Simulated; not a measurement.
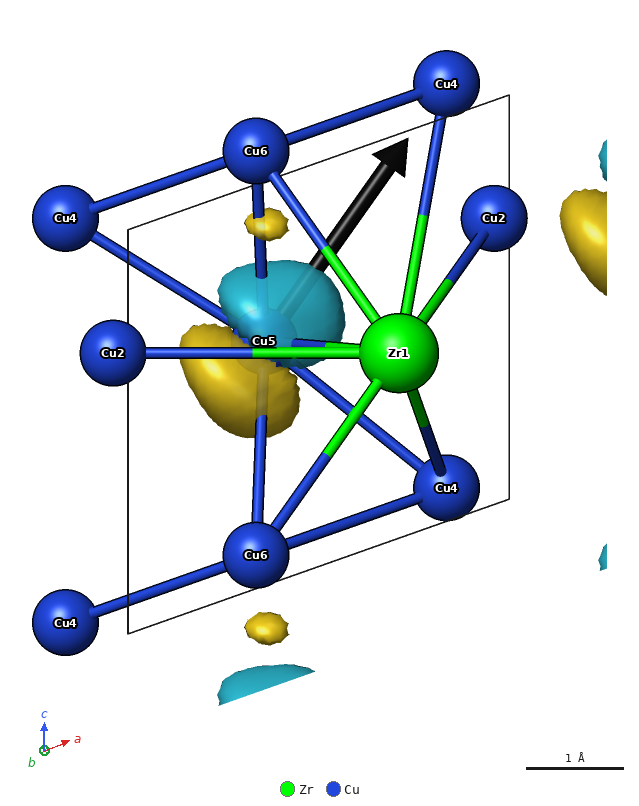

The picture shows: ZrCu5. Cu5 was moved by 0.15 Å along [1 −1 1] in the axes of the cell drawn (arrow, not to scale). Change of the density less the rigid motion of the neutral atom's own density: yellow surfaces at +0.015 and cyan ones at −0.015 e/Å³, in the cell of the calculation (origin moved) seen along the b axis.

Space group F-43m; the calculation finds a residual pressure of about 2 GPa at this fixed cell.

All numbers below come from an electronic-structure code, DFT PBE, scalar-relativistic, plane waves, PAW.

The plotted fields are those of the smooth pseudo-waves, so they aren't physical inside the PAW spheres.

```cif
data_structure
_symmetry_space_group_name_H-M 'P 1'
_symmetry_Int_Tables_number 1
_cell_length_a 4.8578
_cell_length_b 4.8578
_cell_length_c 4.8578
_cell_angle_alpha 60.000
_cell_angle_beta 60.000
_cell_angle_gamma 60.000
_cell_volume 81.06
loop_
_atom_site_label
_atom_site_type_symbol
_atom_site_fract_x
_atom_site_fract_y
_atom_site_fract_z
_atom_site_occupancy
Zr1 Zr 0.00000 0.00000 0.00000 1
Cu1 Cu 0.25000 0.25000 0.25000 1
Cu2 Cu 0.62500 0.62500 0.62500 1
Cu3 Cu 0.12500 0.62500 0.62500 1
Cu4 Cu 0.64683 0.60317 0.14683 1
Cu5 Cu 0.62500 0.12500 0.62500 1
```

> Describe the electronic response.

About 0.13 e is rearranged in the cell. Outside the cores the largest gain lies at the edge of the masked core of Cu, and the largest loss lies there too, on other sides.

> What restoring force does the calculation give for this move?

The force on it changes by 1.30 eV/Å along the move, against it: a stiffness of about 8.7 eV/Å² for this sublattice shift.

Run times: 120 s (moved atom) and 39 s (base cell), on 2 threads of Arm Neoverse N1, with other jobs on the host.
